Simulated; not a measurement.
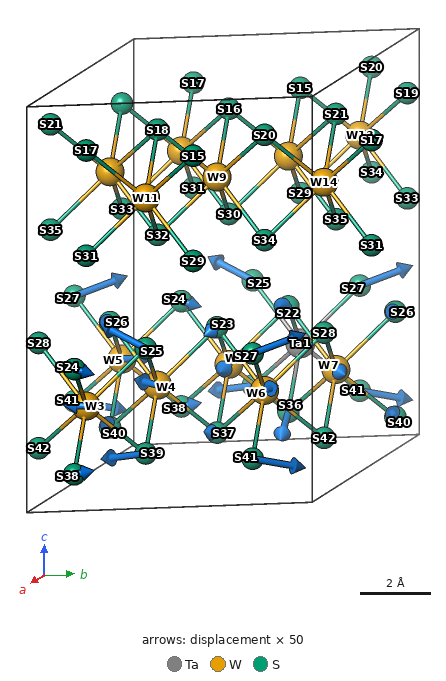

This is a relaxation of a defect cell of composition TaW13S28. The starting structure is drawn; blue arrows show the displacements, 50 times their true length.

The picture is a ball-and-stick view of the cell of the calculation, seen slightly off an axis.

Case: Ta on a W site (d), charge +0, atoms relaxed at the host's cell.

Theory: DFT PBE+D3(BJ), scalar-relativistic, plane waves, PAW. Settings: plane-wave cutoff 420 eV; k-point mesh 2 × 2 × 2; occupations gaussian; smearing width 0.01 eV; collinear spin; atoms relaxed in a fixed cell; force threshold 0.025 eV/Å; at most 45 steps.

**Atoms of which element are displaced furthest, and by how much?**

Sulfur: up to 0.035 Å, against 0.020 Å for tungsten.

**What did the optimiser do to the structure, and how much energy did it gain?**

Over 3 geometry steps the energy falls by 63.7 meV per cell of the calculation. Largest force component: 0.42 eV/Å at the start, 0.011 eV/Å at the end. The largest moves, 0.035 Å, are those of S atoms. By element the largest moves are S 0.035 Å, W 0.020 Å. Ta stays in place. The cell stays as it was. Near-neighbour distances that change, for instance: S–Ta 2.407 → 2.439 Å, W–W 3.154 → 3.130 Å, W–W 3.154 → 3.176 Å, Ta–W 3.154 → 3.172 Å.

Limits of the set-up: the k-point mesh may be coarse for a cell with partly filled bands; the periodic images lie only 8.3 Å apart, so the values are limited by the cell's size.

Run time: a run of the PBE+D3(BJ) relaxation behind this (42 atoms in its input) took 3.1 min (wall time) on 4 threads of Arm Neoverse V1, with a peak memory of 3.5 GiB. Launch command: `dft run input.yaml --threads 4 --pin off --max-ram 6144MiB --backend cpu --events-out ev --progress --plain --runs-dir out`. The machine was shared with other jobs. The program was a development build.
